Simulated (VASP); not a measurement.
## Run report: PbF2, geometry relaxation (part 1 of 2)

- system: PbF2 (Fm-3m, 3 atoms in the cell)
- method: Kohn-Sham DFT of a periodic cell, LDA, VASP PAW LDA potentials, recommended, no spin polarisation (VASP 6.6.1)

The structure derives from an entry of the Crystallography Open Database.

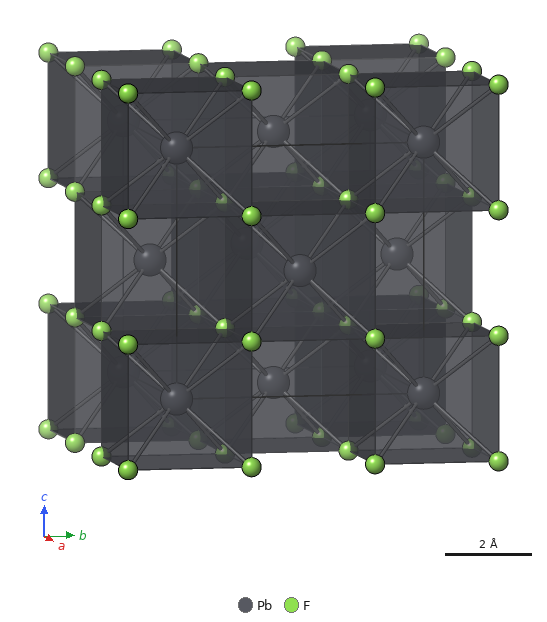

Figure 1. The input geometry (polyhedral view of the cell 4 times as large as that of the calculation, set on its symmetry axes, seen slightly off an axis; polyhedra are completed across the faces of the cell).

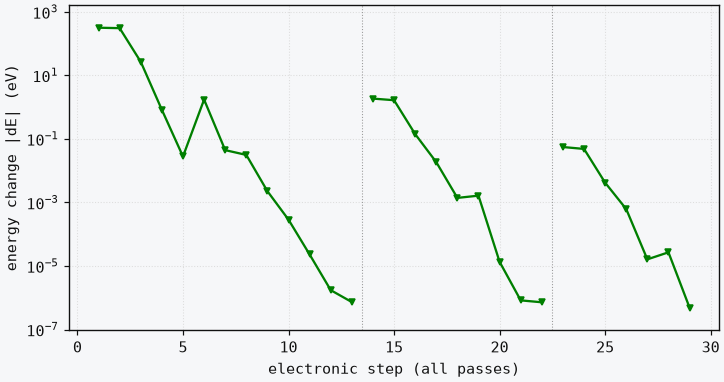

Figure 2. Convergence of the self-consistent field: energy change |dE| against the electronic step. Each stretch between dotted lines is the SCF of one geometry step of a relaxation. The 3 ionic steps take 7 to 13 electronic steps each. The density is held fixed in the first few steps, and dE rises again when its update begins.

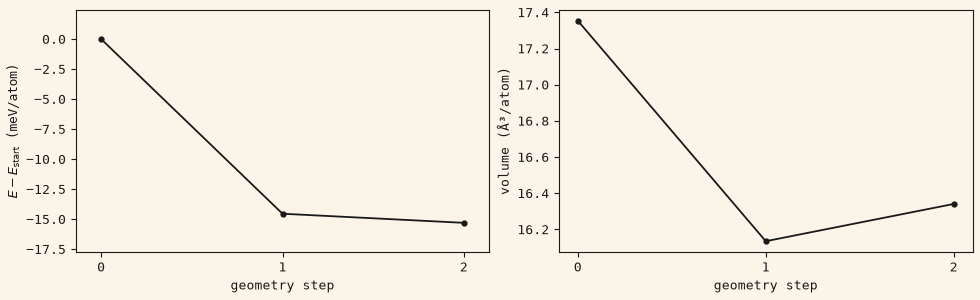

Figure 3. Progress of the relaxation, step by step (steps are counted from 0).

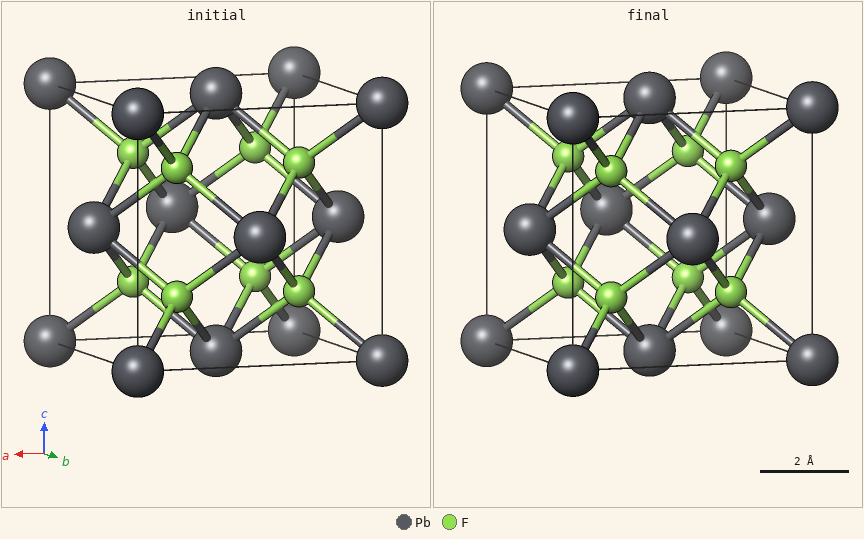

Figure 4. Before (left) and after (right) the relaxation, at one scale (ball-and-stick view of the cell 4 times as large as that of the calculation, set on its symmetry axes, seen at an oblique angle). The atoms keep their places relative to the cell (all moves are under 0.005 Å). The drawn cell changes as follows: a = b = c 5.927 → 5.810 Å (−2.0 %); the volume changes by −5.8 %. Among the contacts that change: Pb1–F2 2.567 → 2.516 Å. The space group stays Fm-3m (No. 225). Over 2 geometry steps the energy falls by 15.3 meV per atom. All forces vanish by symmetry, so only the cell relaxes. (Atoms are counted from 1 in the order of the input.)

These pictures come from the run below.

**INCAR**
```
SYSTEM = PbF2
PREC     = Accurate       ! precision mode
ENCUT    = 600            ! plane-wave cutoff, eV
EDIFF    = 1E-6           ! SCF threshold, eV
ISMEAR   = 0              ! smearing method
SIGMA    = 0.02           ! smearing width, eV
LREAL    = .False.        ! projectors in reciprocal space
LASPH    = .True.         ! aspherical terms in the spheres
NELM     = 60             ! most SCF steps
ALGO     = Normal         ! electronic algorithm
ISIF     = 3              ! what is computed and relaxed
LWAVE    = .False.        ! write WAVECAR
LCHARG   = .False.        ! write CHGCAR
GGA      = CA             ! functional
IBRION   = 2              ! ionic algorithm
NSW      = 60             ! ionic steps
EDIFFG   = -0.005         ! ionic threshold
```

**KPOINTS**
```
Automatic mesh
0
Gamma
  8 8 8
  0 0 0
```

**POSCAR**
```
PbF2
1.0
    0.0000000000      2.9636600000      2.9636600000
    2.9636600000      0.0000000000      2.9636600000
    2.9636600000      2.9636600000      0.0000000000
Pb F
1 2
Direct
    0.0000000000      0.0000000000      0.0000000000
    0.7500000000      0.7500000000      0.7500000000
    0.2500000000      0.2500000000      0.2500000000
```

Launch command:
```bash
cat potpaw_LDA.64/Pb_d/POTCAR potpaw_LDA.64/F/POTCAR > POTCAR
mpirun -np 1 vasp_std > vasp.out
```

**OSZICAR**
```
N       E                     dE             d eps       ncg     rms          rms(c)
DAV:   1     0.317217645674E+03    0.31722E+03   -0.16325E+04  1044   0.195E+03
DAV:   2     0.991993014740E+01   -0.30730E+03   -0.29726E+03  1202   0.481E+02
DAV:   3    -0.168786711289E+02   -0.26799E+02   -0.26551E+02  1188   0.156E+02
DAV:   4    -0.177060097898E+02   -0.82734E+00   -0.82643E+00  1130   0.288E+01
DAV:   5    -0.177341125893E+02   -0.28103E-01   -0.28101E-01  1164   0.524E+00    0.749E+00
DAV:   6    -0.159968963543E+02    0.17372E+01   -0.95648E+00  1382   0.263E+01    0.273E+00
DAV:   7    -0.159524138207E+02    0.44483E-01   -0.42976E-01  1056   0.471E+00    0.145E+00
DAV:   8    -0.159209652323E+02    0.31449E-01   -0.99602E-02  1092   0.369E+00    0.447E-01
DAV:   9    -0.159186939735E+02    0.22713E-02   -0.16476E-02  1248   0.101E+00    0.891E-02
DAV:  10    -0.159189821211E+02   -0.28815E-03   -0.71807E-04  1048   0.348E-01    0.289E-02
DAV:  11    -0.159189590104E+02    0.23111E-04   -0.68677E-05  1122   0.100E-01    0.106E-02
DAV:  12    -0.159189607521E+02   -0.17417E-05   -0.28726E-05  1298   0.669E-02    0.559E-03
DAV:  13    -0.159189600173E+02    0.73478E-06   -0.49900E-06  1122   0.293E-02
   1 F= -.15918960E+02 E0= -.15918960E+02  d E =-.159190E+02
       N       E                     dE             d eps       ncg     rms          rms(c)
DAV:   1    -0.177821504308E+02   -0.18632E+01   -0.45126E+01  1316   0.946E+01    0.976E+00
DAV:   2    -0.161235981556E+02    0.16586E+01   -0.82089E+00  1092   0.302E+01    0.205E+00
DAV:   3    -0.159814804684E+02    0.14212E+00   -0.46849E-01  1324   0.120E+01    0.882E-01
DAV:   4    -0.159628520951E+02    0.18628E-01   -0.11572E-01  1218   0.543E+00    0.333E-01
DAV:   5    -0.159642482007E+02   -0.13961E-02   -0.24619E-02  1176   0.188E+00    0.268E-01
DAV:   6    -0.159626063060E+02    0.16419E-02   -0.68498E-03  1316   0.102E+00    0.492E-02
DAV:   7    -0.159625927354E+02    0.13571E-04   -0.61140E-04  1144   0.263E-01    0.846E-03
DAV:   8    -0.159625935663E+02   -0.83084E-06   -0.17063E-05  1198   0.434E-02    0.700E-03
DAV:   9    -0.159625928427E+02    0.72356E-06   -0.31399E-06   604   0.307E-02
   2 F= -.15962593E+02 E0= -.15962593E+02  d E =-.436328E-01
       N       E                     dE             d eps       ncg     rms          rms(c)
DAV:   1    -0.160182907614E+02   -0.55697E-01   -0.14087E+00  1310   0.180E+01    0.165E+00
DAV:   2    -0.159697044734E+02    0.48586E-01   -0.22665E-01  1102   0.507E+00    0.344E-01
DAV:   3    -0.159654971469E+02    0.42073E-02   -0.12301E-02  1324   0.195E+00    0.149E-01
DAV:   4    -0.159648775366E+02    0.61961E-03   -0.35399E-03  1170   0.955E-01    0.515E-02
DAV:   5    -0.159648937817E+02   -0.16245E-04   -0.48817E-04  1148   0.297E-01    0.296E-02
DAV:   6    -0.159648667301E+02    0.27052E-04   -0.11508E-04  1330   0.157E-01    0.701E-03
DAV:   7    -0.159648662402E+02    0.48992E-06   -0.91803E-06  1168   0.304E-02
   3 F= -.15964866E+02 E0= -.15964866E+02  d E =-.459062E-01
```

**Parts of OUTCAR**
```
SYSTEM = PbF2
   PREC = Accurate
   ENCUT = 600
   EDIFF = 1E-6
   ISMEAR = 0
   LREAL = .False.
   LASPH = .True.
   NELM = 60
   ISIF = 3
   GGA = CA
   IBRION = 2
   NSW = 60
   EDIFFG = -0.005

 ion  position               nearest neighbor table
   1  0.000  0.000  0.000-   2 2.57   2 2.57   2 2.57   3 2.57   3 2.57   3 2.57   3 2.57   2 2.57

   2  0.750  0.750  0.750-   1 2.57   1 2.57   1 2.57   1 2.57
   3  0.250  0.250  0.250-   1 2.57   1 2.57   1 2.57   1 2.57

  LATTYP: Found a face centered cubic cell.
 ALAT       =     5.9273200000

  Lattice vectors:

 A1 = (   0.0000000000,   2.9636600000,   2.9636600000)
 A2 = (   2.9636600000,   0.0000000000,   2.9636600000)
 A3 = (   2.9636600000,   2.9636600000,   0.0000000000)

Analysis of symmetry for initial positions (statically):
=====================================================================
 Subroutine PRICEL returns:
 Original cell was already a primitive cell.

 Routine SETGRP: Setting up the symmetry group for a
 face centered cubic supercell.

 Subroutine GETGRP returns: Found 48 space group operations
 (whereof 48 operations were pure point group operations)
 out of a pool of 48 trial point group operations.

The static configuration has the point symmetry O_h .

Analysis of symmetry for dynamics (positions and initial velocities):
=====================================================================
 Subroutine PRICEL returns:
 Original cell was already a primitive cell.

 Routine SETGRP: Setting up the symmetry group for a
 face centered cubic supercell.

 Subroutine GETGRP returns: Found 48 space group operations
 (whereof 48 operations were pure point group operations)
 out of a pool of 48 trial point group operations.

The dynamic configuration has the point symmetry O_h .

 Subroutine INISYM returns: Found 48 space group operations
 (whereof 48 operations are pure point group operations),
 and found     1 'primitive' translations

----------------------------------------------------------------------------------------

                                     Primitive cell

  volume of cell :      52.0613

  direct lattice vectors                    reciprocal lattice vectors
     0.000000000  2.963660000  2.963660000    -0.168710311  0.168710311  0.168710311
     2.963660000  0.000000000  2.963660000     0.168710311 -0.168710311  0.168710311
     2.963660000  2.963660000  0.000000000     0.168710311  0.168710311 -0.168710311

  length of vectors
     4.191248166  4.191248166  4.191248166     0.292214830  0.292214830  0.292214830

  position of ions in fractional coordinates (direct lattice)
     0.000000000  0.000000000  0.000000000
     0.750000000  0.750000000  0.750000000
     0.250000000  0.250000000  0.250000000

  ion indices of the primitive-cell ions
   primitive index   ion index
                 1           1
                 2           2
                 3           3

----------------------------------------------------------------------------------------

 KPOINTS: Automatic mesh

Automatic generation of k-mesh.
 Grid dimensions read from file:
 generate k-points for:    8    8    8

 Generating k-lattice:

  Cartesian coordinates                     Fractional coordinates (reciprocal lattice)
    -0.021088789  0.021088789  0.021088789     0.125000000  0.000000000  0.000000000
     0.021088789 -0.021088789  0.021088789     0.000000000  0.125000000  0.000000000
     0.021088789  0.021088789 -0.021088789     0.000000000  0.000000000  0.125000000

  Length of vectors
     0.036526854  0.036526854  0.036526854

  Shift w.r.t. Gamma in fractional coordinates (k-lattice)
     0.000000000  0.000000000  0.000000000

 Subroutine IBZKPT returns following result:
 ===========================================

 Found     29 irreducible k-points:

 Following reciprocal coordinates:
            Coordinates               Weight
  0.000000  0.000000  0.000000      1.000000
  0.125000  0.000000  0.000000      8.000000
  0.250000  0.000000  0.000000      8.000000
  0.375000  0.000000  0.000000      8.000000
  0.500000  0.000000  0.000000      4.000000
  0.125000  0.125000  0.000000      6.000000
  0.250000  0.125000  0.000000     24.000000
  0.375000  0.125000  0.000000     24.000000
  0.500000  0.125000  0.000000     24.000000
 -0.375000  0.125000  0.000000     24.000000
 -0.250000  0.125000  0.000000     24.000000
 -0.125000  0.125000  0.000000     12.000000
  0.250000  0.250000  0.000000      6.000000
  0.375000  0.250000  0.000000     24.000000
  0.500000  0.250000  0.000000     24.000000
 -0.375000  0.250000  0.000000     24.000000
 -0.250000  0.250000  0.000000     12.000000
  0.375000  0.375000  0.000000      6.000000
  0.500000  0.375000  0.000000     24.000000
 -0.375000  0.375000  0.000000     12.000000
  0.500000  0.500000  0.000000      3.000000
  0.375000  0.250000  0.125000     24.000000
  0.500000  0.250000  0.125000     48.000000
 -0.375000  0.250000  0.125000     24.000000
 [... further k-points ...]
   k-points           NKPTS =     29   k-points in BZ     NKDIM =     29   number of bands    NBANDS=     18
   number of dos      NEDOS =    301   number of ions     NIONS =      3
   total plane-waves  NPLWV =  46656
   dimension x,y,z NGX =    36 NGY =   36 NGZ =   36
   dimension x,y,z NGXF=    72 NGYF=   72 NGZF=   72
   ions per type =               1   2
   NGX,Y,Z   is equivalent  to a cutoff of  14.28, 14.28, 14.28 a.u.
   NGXF,Y,Z  is equivalent  to a cutoff of  28.56, 28.56, 28.56 a.u.
 SYSTEM =  PbF2
   PREC   = accura    normal or accurate (medium, high low for compatibility)
   ISTART =      0    job   : 0-new  1-cont  2-samecut
   ICHARG =      2    charge: 1-file 2-atom 10-const
   ISPIN  =      1    spin polarized calculation?
   LNONCOLLINEAR =      F non collinear calculations
   LSORBIT =      F    spin-orbit coupling
   LASPH  =      T    aspherical Exc in radial PAW
   ENCUT  =  600.0 eV  44.10 Ry    6.64 a.u.   8.37  8.37  8.37*2*pi/ulx,y,z
   NELM   =     60;   NELMIN=  2; NELMDL= -5     # of ELM steps
   EDIFF  = 0.1E-05   stopping-criterion for ELM
   LREAL  =      F    real-space projection
   EDIFFG = -.5E-02   stopping-criterion for IOM
   NSW    =     60    number of steps for IOM
   IBRION =      2    ionic relax: 0-MD 1-quasi-New 2-CG
   NFREE  =      1    steps in history (QN), initial steepest desc. (CG)
   ISIF   =      3    stress and relaxation
   ISYM   =      2    0-nonsym 1-usesym 2-fastsym
   POTIM  = 0.5000    time-step for ionic-motion
   TEBEG  =    0.0;   TEEND  =   0.0 temperature during run
   PSTRESS=    0.0 pullay stress
   NELECT =      28.0000    total number of electrons
   NUPDOWN=      -1.0000    fix difference up-down
   EMIN   =  10.00;   EMAX   =-10.00  energy-range for DOS
   EFERMI =   0.00;   METHOD = LEGACY
   ISMEAR =     0;   SIGMA  =   0.02  broadening in eV -4-tet -1-fermi 0-gaus
   EFERMI_NEDOS =   21; number of points for ismear=-14 and -15
   IALGO  =     38    algorithm
   IMIX   =      4    mixing-type and parameters
     AMIX     =   0.40;   BMIX     =  1.00
     AMIX_MAG =   1.60;   BMIX_MAG =  1.00
  volume/ion in A,a.u.               =      17.35       117.11
  Fermi-wavevector in a.u.,A,eV,Ry     =   1.331340  2.515869 24.115883  1.772467
  Thomas-Fermi vector in A             =   2.460359
   LORBIT       =      0    0 simple, 1 ext, 2 COOP (PROOUT), +10 PAW based schemes
   GGA     = CA    functional components
   LHFCALC =     F    Hartree Fock is set to
   AEXX    =    0.0000 exact exchange contribution
   IVDW    =     0    specifies the selected vdW correction
   LEPSILON=     F    determine dielectric tensor
   LRPA    =     F    only Hartree local field effects (RPA)
 conjugate gradient relaxation of ions
 non-spin polarized calculation
 Gauss-broadening in eV      SIGMA  =   0.02
  energy-cutoff  :      600.00
  volume of cell :       52.06
 maximum number of plane-waves:      1807
 NGX is ok and might be reduce to    36
   NGX = 17   NGY = 17   NGZ = 17

--------------------------------------- Ionic step        1  -------------------------------------------

 number of electron      28.0000008 magnetization

 Free energy of the ion-electron system (eV)
  ---------------------------------------------------
  ext. energy  EPLUGINS =         0.00000000
  ---------------------------------------------------
  free energy    TOTEN  =       -15.91896002 eV

  energy without entropy =      -15.91896002  energy(sigma->0) =      -15.91896002

 E-fermi :   1.6583     XC(G=0): -10.0648     alpha+bet : -9.5830

 val. band max:        1.5033499147   @ k =  -0.2500   0.5000   0.2500
 cond. band min:       5.7253883855   @ k =   0.5000   0.5000   0.0000
 fundamental gap:      4.2220384709
 Fermi energy:         1.6582829202

 k-point     1 :       0.0000    0.0000    0.0000
  band No.  band energies     occupation
      1     -19.2036      2.00000
      2     -18.5326      2.00000
      3     -12.8329      2.00000
      4     -12.8329      2.00000
      5     -12.8329      2.00000
      6     -12.7601      2.00000
      7     -12.7601      2.00000
      8      -3.1900      2.00000
      9      -1.0023      2.00000
     10      -1.0023      2.00000
     11      -1.0023      2.00000
     12      -0.4974      2.00000
     13      -0.4974      2.00000
     14      -0.4974      2.00000
     15       8.0766      0.00000
     16       8.0766      0.00000
     17       8.0766      0.00000
     18      11.7631      0.00000
```
